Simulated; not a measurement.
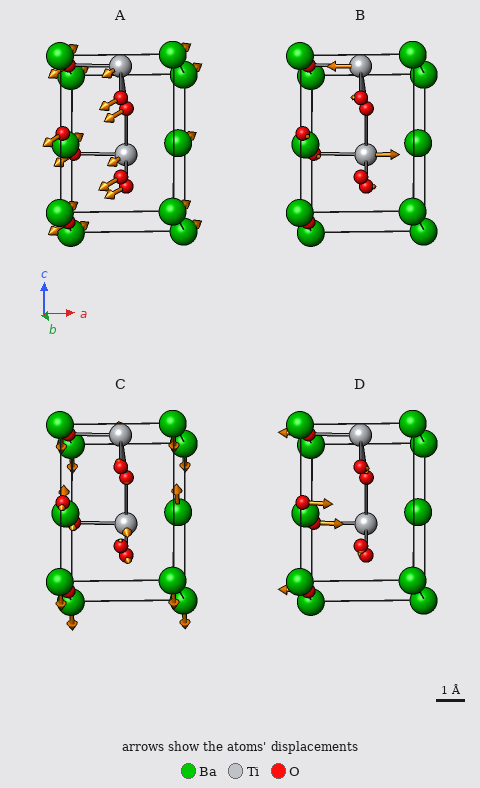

Four modes of solid BaTiO₃ at the zone centre of a doubled cell, in no order. The orange arrows give the relative displacements of the atoms. A ball-and-stick model of the cell of the calculation, seen from a free direction. Only the shorter bonds are drawn.

These are results of DFT PBE+U, scalar-relativistic, plane waves, PAW, not measurements. Set-up: plane-wave cutoff 420 eV; k-point mesh 6 × 4 × 4; occupations gaussian; smearing width 0.05 eV; U Ti 4.0 eV; no spin polarisation.

Frequencies are those without the non-analytic (LO–TO) term.

Rank the modes by frequency, softest first.

Answer. C (98 cm⁻¹), A (155 cm⁻¹), B (210 cm⁻¹), D (410 cm⁻¹). C, non-degenerate: Atoms of one kind move against one another, with no net shift of any sublattice; the kinetic energy is shared as Ba 88 %, Ti 10 %, O 2 %. A, non-degenerate: All motion is along [2 1 1] of the drawn cell; the kinetic energy is shared as Ba 40 %, O 40 %, Ti 20 %. B, non-degenerate: The Ba atoms hardly move; atoms of one kind move against one another, with no net shift of any sublattice; the kinetic energy is shared as Ti 98 %, O 2 %. D, non-degenerate: The Ba and Ti atoms hardly move; atoms of one kind move against one another, with no net shift of their sublattice; it stretches short O–Ti bonds (1.89 Å). Not drawn: 1 imaginary level (36i cm⁻¹), so the structure is unstable.

Timing: a run of the PBE+U phonon calculation behind this took 6.4 min (wall time) on 2 threads of Arm Neoverse V2, with a peak memory of 0.83 GiB. Launch command: `dft run input.yaml --threads 2 --pin off --max-ram 5120MiB --backend cpu --events-out ev --progress --plain --runs-dir out`. The host was shared, so the time is rough. The program was a development build.
